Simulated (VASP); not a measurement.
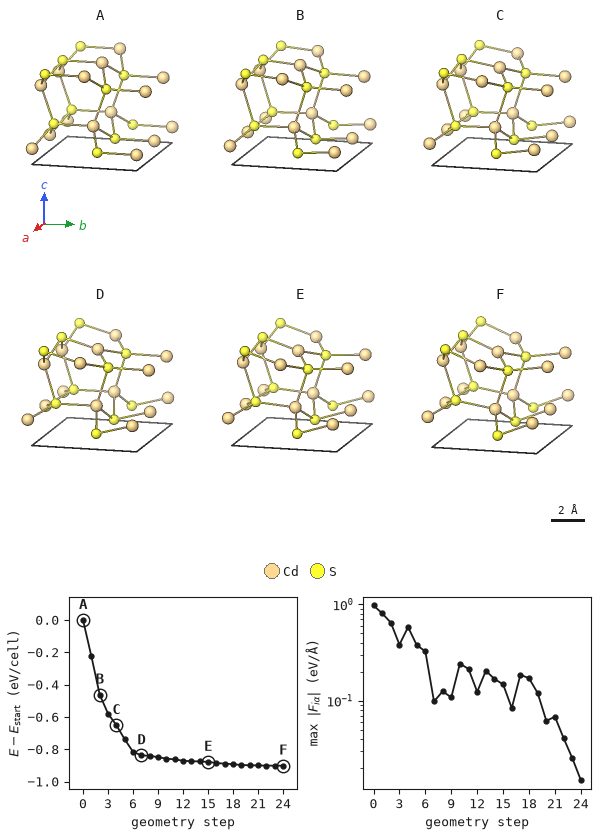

Frames of a relaxation of a slab of composition CdS, marked on the history of the run. The picture is a ball-and-stick view of the 2 × 1 repeat of the cell, outlined in the plane, without the vacuum, seen slightly off an axis.

The run lets the atoms move in a fixed cell.

These are results of Kohn-Sham DFT of a periodic cell, PBEsol, VASP PAW PBE potentials, recommended (VASP), not measurements.

The input:
```
  ALGO = Normal
  DIPOL = 0.5 0.5 0.500
  EDIFF = 1E-6
  EDIFFG = -0.02
  ENCUT = 520
  GGA = PS
  IBRION = 2
  IDIPOL = 3
  ISIF = 2
  ISMEAR = 0
  KPAR = 2
  LASPH = True
  LCHARG = False
  LDIPOL = True
  LREAL = False
  LWAVE = False
  NELM = 80
  NSW = 80
  PREC = Accurate
  SIGMA = 0.03
```

Command:
```bash
cat potpaw_PBE.64/Cd/POTCAR potpaw_PBE.64/S/POTCAR > POTCAR
mpirun -np 2 vasp_std > vasp.out
```

What happens along the run?

Answer. After 24 geometry steps the energy has fallen by 0.901 eV per cell of the calculation. Largest force component: 0.98 eV/Å at the start, 0.015 eV/Å at the end. The largest moves relative to the structure's centre, 0.72 Å, are those of Cd atoms. By element the largest moves are Cd 0.72 Å, S 0.25 Å. The lattice vectors keep their values. Some distances before and after: Cd–S 2.531 → 2.415 Å, Cd–S 2.526 → 2.619 Å, Cd–S 2.531 → 2.581 Å, Cd–S 2.526 → 2.489 Å. Bond angles that change, for instance: S–Cd–S 109.2° → 123.7°, Cd–S–Cd 109.2° → 95.0°, Cd–S–Cd 109.7° → 96.0°. From step 0 to 2: Cd atoms move most (0.21 Å), energy −0.462 eV per cell of the calculation. From step 2 to 4: Cd atoms move most (0.15 Å), energy −0.189 eV per cell of the calculation. From step 4 to 7: Cd atoms move most (0.22 Å), energy −0.186 eV per cell of the calculation. From step 7 to 15: Cd atoms move most (0.13 Å), energy −40.6 meV per cell of the calculation. From step 15 to 24: Cd and S atoms move most (0.12 Å), energy −23.4 meV per cell of the calculation.

```
step  E − E(0), meV/atom  largest force component, eV/Å
   0                0.00                         0.9754
   1              -28.02                         0.8087
   2              -57.70                         0.6477
   3              -72.39                         0.3829
   4              -81.33                         0.5819
   5              -92.28                         0.3784
   6             -101.97                         0.3261
   7             -104.63                         0.0985
   8             -105.04                         0.1254
   9             -106.02                         0.1087
  10             -107.23                         0.2436
  11             -107.74                         0.2139
  12             -108.85                         0.1240
  13             -109.19                         0.2051
  14             -109.35                         0.1686
  15             -109.71                         0.1482
  16             -110.54                         0.0843
  17             -111.12                         0.1866
  18             -111.47                         0.1713
  19             -112.20                         0.1204
  20             -112.29                         0.0621
  21             -112.48                         0.0684
  22             -112.58                         0.0410
  23             -112.62                         0.0255
  24             -112.63                         0.0150
```

Time and hardware: the PBEsol relaxation behind this (8 atoms in its input) took 26 min of wall time on 2 MPI ranks of Intel Xeon 6975P-C (Granite Rapids). The host was shared with other jobs.
